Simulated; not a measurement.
The cell of Zn₂SeS (P-4m2, No. 115). Origin of the cell: the input geometry of an electronic-structure calculation (not necessarily at equilibrium).

```
Zn Se S
1.0
     3.90929    0.00000    0.00000
     0.00000    3.90929    0.00000
     0.00000    0.00000    5.52212
Zn Se S
2 1 1
Direct
  0.50000 0.00000 0.76306
  0.00000 0.50000 0.23694
  0.00000 0.00000 0.50000
  0.50000 0.50000 0.00000
```

At each point the valence sum V of a Zn2+ ion is computed from the anions within 5 Å (s = exp((R0 − d)/b), R0 fitted to published crystal structures with b = 0.37 Å; R0: Zn2+–S 2.088 Å, Zn2+–Se 2.221 Å). The other Zn2+ ions are ignored. This is an empirical screen for pathways, not an energy calculation.

### Along which directions could Zn2+ move by this screen (counting the regions that come within 0.6 Å of a Zn site)?

From a mismatch of about 0.25 v.u. the regions form a two-dimensional network in layers parallel to (001). From a mismatch of about 0.50 v.u. the regions form a three-dimensional network. These are grid estimates, good to about 0.1 v.u.

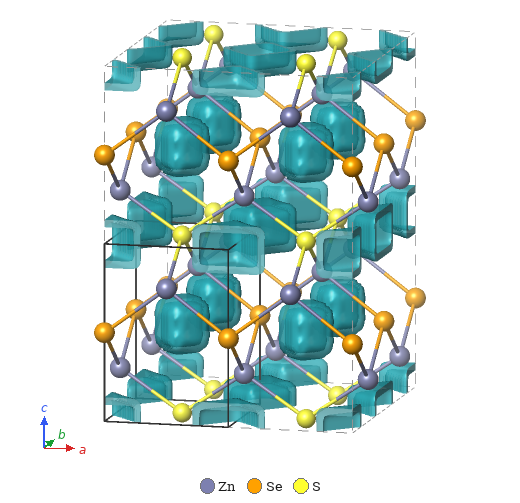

Bond-valence mismatch map for Zn2+ in Zn$_{2}$SeS in space group P-4m2: the teal surface encloses the points where |V − 2| < 0.1 v.u. (2×2×2 cells, view slightly off an axis). Pale faces close the region where the drawn box cuts it.

### What is the valence sum at the Zn sites themselves?

2.12 v.u., against the formal 2.

Time and hardware: a run of the PBE single point behind this (4 atoms in its input) took 20 s (wall time) on one thread of Arm Neoverse V1. The command was `dft run input.yaml --threads 1 --pin off --max-ram 2560MiB --backend cpu --events-out ev --progress --plain --runs-dir out`. The host was shared, so the time is rough. The program was a development build.
